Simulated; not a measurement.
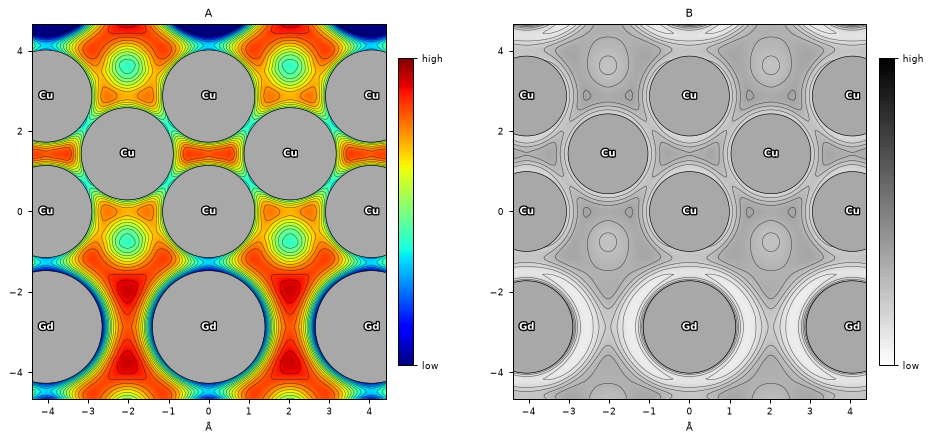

GdCu$_{5}$: 2 fields on the (11̄0) plane of the calculation cell, with unlabelled colour scales. Grey discs cover the atomic cores.

Space group P6/mmm; site moments Gd: +7.1 μB (×2) in one cell of 12 atoms, with smaller moments on Cu (up to +0.08 μB) (parallel moments (a ferromagnetic arrangement) in this solution); spin-polarised.

Computed with DFT, PAW plane waves, r2SCAN.

Question: Which field does each panel show? The fields are: electron localisation function and electrostatic potential energy of an electron.

Answer: Panel A: electrostatic potential energy of an electron (low next to the atoms, rising into the space between them). Panel B: electron localisation function. From the grid: Cu–Cu (2.48 Å): the ELF is about 0.25 at the midpoint; no shared electron pair shows on this line. Gd–Cu (2.87 Å): the ELF is about 0.10 at the midpoint; no shared electron pair shows on this line.

The run behind this (12 atoms in its input) took 3.2 min of wall time on 2 threads (processor not recorded). The program was a development build.
